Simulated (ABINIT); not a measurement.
Geometry relaxation, with input and output: MgO (part 2 of 2)

Continued. System: MgO (P6₃mc, 4 atoms in the cell). Method: Kohn-Sham DFT of a periodic cell, PBEsol, JTH PAW PBE v2.0, no spin polarisation (ABINIT 10.8.3); cutoff 625.86 eV, 9×9×6 k-mesh, fermi-dirac of 0.05 eV. The structure derives from a Materials Project entry.

Geometry of the input (Å; fractional positions):
```
3.3078  0.0000  0.0000
-1.6539  2.8646  0.0000
0.0000  0.0000  4.9829
Mg 0.6667  0.3333  0.5022
Mg 0.3333  0.6667  0.0022
O  0.6667  0.3333  0.9024
O  0.3333  0.6667  0.4024
```

**Log, continued**
```
--- !ResultsGS
iteration_state: {dtset: 1, itime: 2, icycle: 1, }
comment   : Summary of ground state results
lattice_vectors:
- [  6.2550033,   0.0000000,   0.0000000, ]
- [ -3.1275017,   5.4169918,   0.0000000, ]
- [  0.0000000,   0.0000000,   9.4226303, ]
lattice_lengths: [   6.25500,    6.25500,    9.42263, ]
lattice_angles: [ 90.000,  90.000, 120.000, ] # degrees, (23, 13, 12)
lattice_volume:   3.1926982E+02
convergence: {deltae: -1.748E-10, res2:  5.625E-10, residm:  5.621E-11, diffor: null, }
etotal    :  -1.59301617E+02
entropy   :   0.00000000E+00
fermie    :   1.69000236E-01
cartesian_stress_tensor: # hartree/bohr^3
- [ -1.34478617E-05,   0.00000000E+00,   0.00000000E+00, ]
- [  0.00000000E+00,  -1.34478621E-05,   0.00000000E+00, ]
- [  0.00000000E+00,   0.00000000E+00,  -1.50905604E-05, ]
pressure_GPa:   4.1176E-01
xred      :
- [  6.6667E-01,   3.3333E-01,   5.0217E-01, Mg]
- [  3.3333E-01,   6.6667E-01,   2.1656E-03, Mg]
- [  6.6667E-01,   3.3333E-01,   9.0243E-01,  O]
- [  3.3333E-01,   6.6667E-01,   4.0243E-01,  O]
cartesian_forces: # hartree/bohr
- [  6.45717936E-29,   3.72805424E-29,   8.49757860E-05, ]
- [ -2.15239312E-29,  -1.24268475E-29,   8.49757860E-05, ]
- [ -3.65906831E-28,  -2.11256407E-28,  -8.49757860E-05, ]
- [  3.22858968E-28,   1.86402712E-28,  -8.49757860E-05, ]
force_length_stats: {min:   8.49757860E-05, max:   8.49757860E-05, mean:   8.49757860E-05, }
...

 Integrated electronic density in atomic spheres:
 ------------------------------------------------
 Atom  Sphere_radius  Integrated_density
    1        1.90158          8.31635692
    2        1.90158          8.31635692
    3        1.41465          4.57831655
    4        1.41465          4.57831655

---OUTPUT-----------------------------------------------------------------------

 Cartesian coordinates (xcart) [bohr]
  3.12750165893016E+00  1.80566392470677E+00  4.73172097285597E+00
 -3.14933510222997E-16  3.61132784941355E+00  2.04058389436845E-02
  3.12750165893016E+00  1.80566392470677E+00  8.50330550133042E+00
 -3.14933510222997E-16  3.61132784941355E+00  3.79199036741813E+00
 Reduced coordinates (xred)
  6.66666666666667E-01  3.33333333333333E-01  5.02165620252910E-01
  3.33333333333333E-01  6.66666666666667E-01  2.16562025291008E-03
  6.66666666666667E-01  3.33333333333333E-01  9.02434379747090E-01
  3.33333333333333E-01  6.66666666666667E-01  4.02434379747090E-01
 Cartesian forces (fcart) [Ha/bohr]; max,rms= 8.49758E-05 4.90608E-05 (free atoms)
  6.45717936423607E-29  3.72805424408040E-29  8.49757860114968E-05
 -2.15239312141202E-29 -1.24268474802680E-29  8.49757860114968E-05
 -3.65906830640044E-28 -2.11256407164556E-28 -8.49757860114968E-05
  3.22858968211803E-28  1.86402712204020E-28 -8.49757860114968E-05
 Gradient of E wrt nuclear positions in reduced coordinates (gred)
 -4.03896783473158E-28 -2.47359179342971E-45 -8.00695413304113E-04
  1.34632261157719E-28 -5.55976983643722E-45 -8.00695413304113E-04
  2.28874843968123E-27  1.74078874474939E-43  8.00695413304113E-04
 -2.01948391736579E-27 -1.23679589671485E-44  8.00695413304113E-04
 Scale of Primitive Cell (acell) [bohr]
  6.25500331786032E+00  6.25500331794462E+00  9.42263026782457E+00
 Real space primitive translations (rprimd) [bohr]
  6.25500331786032E+00  0.00000000000000E+00  0.00000000000000E+00
 -3.12750165893016E+00  5.41699177412032E+00  0.00000000000000E+00
  0.00000000000000E+00  0.00000000000000E+00  9.42263026782457E+00
 Unitary Cell Volume (ucvol) [Bohr^3]=  3.19269822475657E+02
 Angles (23,13,12)= [degrees]
  9.00000000000000E+01  9.00000000000000E+01  1.19999999999554E+02
 Lengths [Bohr]
  6.25500331786032E+00  6.25500331794462E+00  9.42263026782457E+00
 Stress tensor in cartesian coordinates (strten) [Ha/bohr^3]
 -1.34478616873046E-05  0.00000000000000E+00  0.00000000000000E+00
  0.00000000000000E+00 -1.34478620521621E-05  0.00000000000000E+00
  0.00000000000000E+00  0.00000000000000E+00 -1.50905603740897E-05
 Total energy (etotal) [Ha]= -1.59301617398332E+02

 Difference of energy with previous step (new-old):
           Absolute (Ha)=-1.17660E-05
           Relative     =-7.38600E-08

--- Iteration: ( 3/60) Internal Cycle: (1/1)
--------------------------------------------------------------------------------

---SELF-CONSISTENT-FIELD CONVERGENCE--------------------------------------------

--- !BeginCycle
iteration_state: {dtset: 1, itime: 3, icycle: 1, }
solver: {iscf: 17, nstep: 100, nline: 4, wfoptalg: 10, }
tolerances: {tolvrs: 1.00E-09, }
...

     iter   Etot(hartree)      deltaE(h)  residm     nres2
 ETOT  1  -159.30183509093    -1.593E+02 1.642E-05 1.018E-01
 ETOT  2  -159.30169260761     1.425E-04 2.449E-07 5.448E-02
 ETOT  3  -159.30162972721     6.288E-05 3.794E-06 2.809E-03
 ETOT  4  -159.30162590673     3.820E-06 5.632E-08 5.045E-04
 ETOT  5  -159.30162519168     7.151E-07 2.088E-08 1.871E-05
 ETOT  6  -159.30162528227    -9.059E-08 1.221E-09 9.515E-07
 ETOT  7  -159.30162528873    -6.463E-09 2.006E-10 7.497E-08
 ETOT  8  -159.30162528929    -5.533E-10 7.572E-12 2.218E-09
 ETOT  9  -159.30162528929     1.137E-13 2.067E-12 5.550E-10

 At SCF step    9       nres2   =  5.55E-10 < tolvrs=  1.00E-09 =>converged.

 Cartesian components of stress tensor (hartree/bohr^3)
  sigma(1 1)=  1.30276901E-06  sigma(3 2)=  0.00000000E+00
  sigma(2 2)=  1.30276865E-06  sigma(3 1)=  0.00000000E+00
  sigma(3 3)= -2.57842505E-06  sigma(2 1)=  0.00000000E+00

--- !ResultsGS
iteration_state: {dtset: 1, itime: 3, icycle: 1, }
comment   : Summary of ground state results
lattice_vectors:
- [  6.2618337,   0.0000000,   0.0000000, ]
- [ -3.1309168,   5.4229070,   0.0000000, ]
- [  0.0000000,   0.0000000,   9.4341669, ]
lattice_lengths: [   6.26183,    6.26183,    9.43417, ]
lattice_angles: [ 90.000,  90.000, 120.000, ] # degrees, (23, 13, 12)
lattice_volume:   3.2035923E+02
convergence: {deltae:  1.137E-13, res2:  5.550E-10, residm:  2.067E-12, diffor: null, }
etotal    :  -1.59301625E+02
entropy   :   0.00000000E+00
fermie    :   1.67250205E-01
cartesian_stress_tensor: # hartree/bohr^3
- [  1.30276901E-06,   0.00000000E+00,   0.00000000E+00, ]
- [  0.00000000E+00,   1.30276865E-06,   0.00000000E+00, ]
- [  0.00000000E+00,   0.00000000E+00,  -2.57842505E-06, ]
pressure_GPa:  -2.6589E-04
xred      :
- [  6.6667E-01,   3.3333E-01,   5.0219E-01, Mg]
- [  3.3333E-01,   6.6667E-01,   2.1899E-03, Mg]
- [  6.6667E-01,   3.3333E-01,   9.0241E-01,  O]
- [  3.3333E-01,   6.6667E-01,   4.0241E-01,  O]
cartesian_forces: # hartree/bohr
- [  3.44007251E-28,   1.98612679E-28,   1.37665911E-04, ]
- [ -3.44007251E-28,  -1.98612679E-28,   1.37665911E-04, ]
- [ -3.44007251E-28,  -1.98612679E-28,  -1.37665911E-04, ]
- [  3.44007251E-28,   1.98612679E-28,  -1.37665911E-04, ]
force_length_stats: {min:   1.37665911E-04, max:   1.37665911E-04, mean:   1.37665911E-04, }
...

 Integrated electronic density in atomic spheres:
 ------------------------------------------------
 Atom  Sphere_radius  Integrated_density
    1        1.90158          8.31543178
    2        1.90158          8.31543178
    3        1.41465          4.57844067
    4        1.41465          4.57844067

---OUTPUT-----------------------------------------------------------------------

 Cartesian coordinates (xcart) [bohr]
  3.13091682514089E+00  1.80763567183790E+00  4.73774344389070E+00
 -4.63468792994362E-16  3.61527134367581E+00  2.06600000706394E-02
  3.13091682514089E+00  1.80763567183790E+00  8.51348736648860E+00
 -4.63468792994362E-16  3.61527134367581E+00  3.79640392266855E+00
 Reduced coordinates (xred)
  6.66666666666667E-01  3.33333333333333E-01  5.02189912508089E-01
  3.33333333333333E-01  6.66666666666667E-01  2.18991250808870E-03
  6.66666666666667E-01  3.33333333333333E-01  9.02410087491911E-01
  3.33333333333333E-01  6.66666666666667E-01  4.02410087491911E-01
 Cartesian forces (fcart) [Ha/bohr]; max,rms= 1.37666E-04 7.94815E-05 (free atoms)
  3.44007250723847E-28  1.98612678805027E-28  1.37665910699984E-04
 -3.44007250723847E-28 -1.98612678805027E-28  1.37665910699984E-04
 -3.44007250723847E-28 -1.98612678805027E-28 -1.37665910699984E-04
  3.44007250723847E-28  1.98612678805027E-28 -1.37665910699984E-04
 Gradient of E wrt nuclear positions in reduced coordinates (gred)
 -2.15411617852351E-27  6.19212174769192E-44 -1.29876317628261E-03
  2.15411617852351E-27 -6.19212174769192E-44 -1.29876317628261E-03
  2.15411617852351E-27 -6.19212174769192E-44  1.29876317628261E-03
 -2.15411617852351E-27  6.19212174769192E-44  1.29876317628261E-03
 Scale of Primitive Cell (acell) [bohr]
  6.26183365028179E+00  6.26183365036618E+00  9.43416688764011E+00
 Real space primitive translations (rprimd) [bohr]
  6.26183365028179E+00  0.00000000000000E+00  0.00000000000000E+00
 -3.13091682514089E+00  5.42290701551371E+00  0.00000000000000E+00
  0.00000000000000E+00  0.00000000000000E+00  9.43416688764011E+00
 Unitary Cell Volume (ucvol) [Bohr^3]=  3.20359228017775E+02
 Angles (23,13,12)= [degrees]
  9.00000000000000E+01  9.00000000000000E+01  1.19999999999554E+02
 Lengths [Bohr]
  6.26183365028179E+00  6.26183365036618E+00  9.43416688764011E+00
 Stress tensor in cartesian coordinates (strten) [Ha/bohr^3]
  1.30276901450302E-06  0.00000000000000E+00  0.00000000000000E+00
  0.00000000000000E+00  1.30276865158846E-06  0.00000000000000E+00
  0.00000000000000E+00  0.00000000000000E+00 -2.57842504974501E-06
 Total energy (etotal) [Ha]= -1.59301625289287E+02

 Difference of energy with previous step (new-old):
           Absolute (Ha)=-7.89095E-06
           Relative     =-4.95347E-08

 At Broyd/MD step   3, gradients are converged :
  max grad (force/stress) = 2.5784E-04 < tolmxf= 5.0000E-04 ha/bohr (free atoms)

================================================================================

 ----iterations are completed or convergence reached----

 Mean square residual over all n,k,spin=   38.627E-15; max=  20.671E-13
 reduced coordinates (array xred) for    4 atoms
       0.666666666667      0.333333333333      0.502189912508
       0.333333333333      0.666666666667      0.002189912508
       0.666666666667      0.333333333333      0.902410087492
       0.333333333333      0.666666666667      0.402410087492
 rms dE/dt=  8.0162E-04; max dE/dt=  8.0785E-04; dE/dt below (all hartree)
    1      -0.000000000000      0.000000000000     -0.001789680455
    2       0.000000000000      0.000000000000     -0.001789680455
    3       0.000000000000      0.000000000000      0.000807845898
    4      -0.000000000000      0.000000000000      0.000807845898

 cartesian coordinates (angstrom) at end:
    1      1.65680983197333     0.95655960250301     2.50710585991120
    2     -0.00000000000000     1.91311920500602     0.01093280120722
    3      1.65680983197333     0.95655960250301     4.50514349660002
    4     -0.00000000000000     1.91311920500602     2.00897043789604

 cartesian forces (hartree/bohr) at end:
    1      0.00000000000000     0.00000000000000     0.00013766591070
    2     -0.00000000000000    -0.00000000000000     0.00013766591070
    3     -0.00000000000000    -0.00000000000000    -0.00013766591070
    4      0.00000000000000     0.00000000000000    -0.00013766591070
 frms,max,avg= 7.9481451E-05 1.3766591E-04   0.000E+00  0.000E+00  5.204E-05 h/b

 cartesian forces (eV/Angstrom) at end:
    1      0.00000000000000     0.00000000000000     0.00707906575401
    2     -0.00000000000000    -0.00000000000000     0.00707906575401
    3     -0.00000000000000    -0.00000000000000    -0.00707906575401
    4      0.00000000000000     0.00000000000000    -0.00707906575401
 frms,max,avg= 4.0871005E-03 7.0790658E-03   0.000E+00  0.000E+00  2.676E-03 e/A
 length scales=  6.261833650282  6.261833650366  9.434166887640 bohr
              =  3.313619663947  3.313619663991  4.992346117408 angstroms
 Fermi (or HOMO) energy (hartree) =   0.16725   Average Vxc (hartree)=  -0.35768
 Eigenvalues (hartree) for nkpt=  48  k points:
 kpt#   1, nband= 20, wtk=  0.00206, kpt=  0.0000  0.0000  0.0000 (reduced coord)
  -2.51967   -2.51950   -1.30681   -1.30500   -1.30471   -1.30471   -1.30439   -1.30439
  -0.49073   -0.46028   -0.01764    0.07467    0.07467    0.08712    0.08712    0.10345
   0.22550    0.41100    0.47770    0.61493
      occupation numbers for kpt#   1
   2.00000    2.00000    2.00000    2.00000    2.00000    2.00000    2.00000    2.00000
   2.00000    2.00000    2.00000    2.00000    2.00000    2.00000    2.00000    2.00000
   0.00000    0.00000    0.00000    0.00000
 prteigrs : prtvol=0 or 1, do not print more k-points.

 Fermi (or HOMO) energy (eV) =   4.55111   Average Vxc (eV)=  -9.73287
 Eigenvalues (   eV  ) for nkpt=  48  k points:
 kpt#   1, nband= 20, wtk=  0.00206, kpt=  0.0000  0.0000  0.0000 (reduced coord)
 -68.56361  -68.55906  -35.56013  -35.51090  -35.50310  -35.50310  -35.49421  -35.49421
 -13.35349  -12.52478   -0.47995    2.03176    2.03176    2.37067    2.37067    2.81512
   6.13615   11.18393   12.99883   16.73307
 prteigrs : prtvol=0 or 1, do not print more k-points.

--- !EnergyTerms
iteration_state     : {dtset: 1, itime: 3, icycle: 1, }
comment             : Components of total free energy in Hartree
kinetic             :  2.24048984161344E+01
hartree             :  3.70081761647736E+01
xc                  : -8.35715419995782E+00
Ewald energy        : -8.33792005543862E+01
psp_core            :  3.23473507040077E+00
local_psp           : -1.14361369537446E+02
PAW spherical_terms : -1.58517124066108E+01
internal            : -1.59301627047092E+02
'-kT*entropy'       :  2.50589210949792E-15
total_energy        : -1.59301627047092E+02
total_energy_eV     : -4.33481810319163E+03
...

--- !EnergyTermsDC
iteration_state     : {dtset: 1, itime: 3, icycle: 1, }
comment             : '"Double-counting" decomposition of free energy'
band_energy         : -2.70220382782771E+01
Ewald energy        : -8.33792005543862E+01
psp_core            :  3.23473507040077E+00
xc_dc               : -3.44540045503257E+01
PAW spherical_terms : -1.76811169766988E+01
internal            : -1.59301625289287E+02
'-kT*entropy'       :  2.50589210949792E-15
total_energy_dc     : -1.59301625289287E+02
total_energy_dc_eV  : -4.33481805535933E+03
...

--- !EnergyTermsWithPAWCore
iteration_state     : {dtset: 1, itime: 3, icycle: 1, }
comment             : 'Components of total free energy, including PAW core contributions'
Total energy        : -5.50072607122240E+02
Total energy DC     : -5.50072605364435E+02
Total energy (eV)   : -1.49682381757370E+04
Total energy DC (eV): -1.49682381279047E+04
...

 rms coord change=  1.7420E-05   atom, delta coord (reduced):
     1        0.000000000000      0.000000000000      0.000030172508
     2        0.000000000000      0.000000000000      0.000030172508
     3        0.000000000000      0.000000000000     -0.000030172508
     4        0.000000000000      0.000000000000     -0.000030172508

 Cartesian components of stress tensor (hartree/bohr^3)
  sigma(1 1)=  1.30276901E-06  sigma(3 2)=  0.00000000E+00
  sigma(2 2)=  1.30276865E-06  sigma(3 1)=  0.00000000E+00
  sigma(3 3)= -2.57842505E-06  sigma(2 1)=  0.00000000E+00

-Cartesian components of stress tensor (GPa)         [Pressure= -2.6589E-04 GPa]
- sigma(1 1)=  3.83287877E-02  sigma(3 2)=  0.00000000E+00
- sigma(2 2)=  3.83287770E-02  sigma(3 1)=  0.00000000E+00
- sigma(3 3)= -7.58598840E-02  sigma(2 1)=  0.00000000E+00

== END DATASET(S) ==============================================================
================================================================================

 -outvars: echo values of variables after computation  --------
            acell      6.2618336503E+00  6.2618336504E+00  9.4341668876E+00 Bohr
           etotal     -1.5930162529E+02
            fcart      3.4400725072E-28  1.9861267881E-28  1.3766591070E-04
                      -3.4400725072E-28 -1.9861267881E-28  1.3766591070E-04
                      -3.4400725072E-28 -1.9861267881E-28 -1.3766591070E-04
                       3.4400725072E-28  1.9861267881E-28 -1.3766591070E-04
            rprim      1.0000000000E+00  0.0000000000E+00  0.0000000000E+00
                      -4.9999999999E-01  8.6602540379E-01  0.0000000000E+00
                       0.0000000000E+00  0.0000000000E+00  1.0000000000E+00
           strten      1.3027690145E-06  1.3027686516E-06 -2.5784250497E-06
                       0.0000000000E+00  0.0000000000E+00  0.0000000000E+00
           xangst      1.6568098320E+00  9.5655960250E-01  2.5071058599E+00
                      -2.4525712305E-16  1.9131192050E+00  1.0932801207E-02
                       1.6568098320E+00  9.5655960250E-01  4.5051434966E+00
                      -2.4525712305E-16  1.9131192050E+00  2.0089704379E+00
             xred      6.6666666667E-01  3.3333333333E-01  5.0218991251E-01
                       3.3333333333E-01  6.6666666667E-01  2.1899125081E-03
                       6.6666666667E-01  3.3333333333E-01  9.0241008749E-01
                       3.3333333333E-01  6.6666666667E-01  4.0241008749E-01
 Calculation completed.
```

**Trajectory as extended XYZ (Å, eV, eV/Å), 3 frames, from step=0 to step=2**
```
4
Lattice="3.3078 0.0000 0.0000 -1.6539 2.8646 0.0000 0.0000 0.0000 4.9829" Properties=species:S:1:pos:R:3:forces:R:3 step=0 energy=-4334.81752
Mg    1.6539    0.9549    2.5022    0.0000   0.0000   0.0028
Mg    0.0000    1.9098    0.0108    0.0000   0.0000   0.0028
O     1.6539    0.9549    4.4968    0.0000   0.0000  -0.0028
O     0.0000    1.9098    2.0053    0.0000   0.0000  -0.0028
4
Lattice="3.3100 0.0000 0.0000 -1.6550 2.8665 0.0000 0.0000 0.0000 4.9862" Properties=species:S:1:pos:R:3:forces:R:3 step=1 energy=-4334.81784
Mg    1.6550    0.9555    2.5039    0.0000   0.0000   0.0044
Mg    0.0000    1.9110    0.0108    0.0000   0.0000   0.0044
O     1.6550    0.9555    4.4998    0.0000   0.0000  -0.0044
O     0.0000    1.9110    2.0066    0.0000   0.0000  -0.0044
4
Lattice="3.3136 0.0000 0.0000 -1.6568 2.8697 0.0000 0.0000 0.0000 4.9923" Properties=species:S:1:pos:R:3:forces:R:3 step=2 energy=-4334.81805
Mg    1.6568    0.9566    2.5071    0.0000   0.0000   0.0071
Mg    0.0000    1.9131    0.0109    0.0000   0.0000   0.0071
O     1.6568    0.9566    4.5051    0.0000   0.0000  -0.0071
O     0.0000    1.9131    2.0090    0.0000   0.0000  -0.0071
```

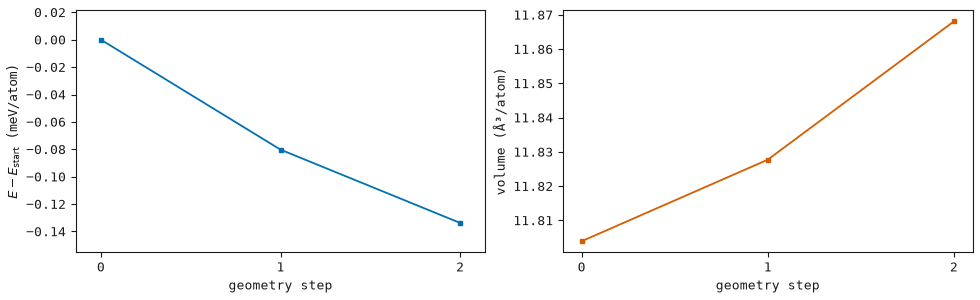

Figure 1. Progress of the relaxation, step by step (steps are counted from 0). The energy falls by 0.1 meV per atom in 2 geometry steps. Largest force component: 0.0028 eV/Å at the start, 0.0071 eV/Å at the end. No atom moves by more than 0.005 Å relative to the cell. 

**Key numbers**

- outcome: converged
- space group (tolerance 0.01 Å): P6₃mc (186)
- electrons treated: 32
- free energy: −4334.8181 eV
- Fermi energy: 4.551 eV
- gap on the k-point mesh: 3.32 eV
- pressure: 0.00 GPa
- final volume: 47.47 Å³
- largest force (length of the vector) at the end: 0.007 eV/Å
- final cell: a = 3.314 Å, b = 3.314 Å, c = 4.992 Å, α = 90.00°, β = 90.00°, γ = 120.00°
- wall time: 2.7 min
- peak memory: 0.16 GiB

Hardware used: one thread of Intel Xeon Platinum 8488C (Sapphire Rapids). The host was shared with other jobs.
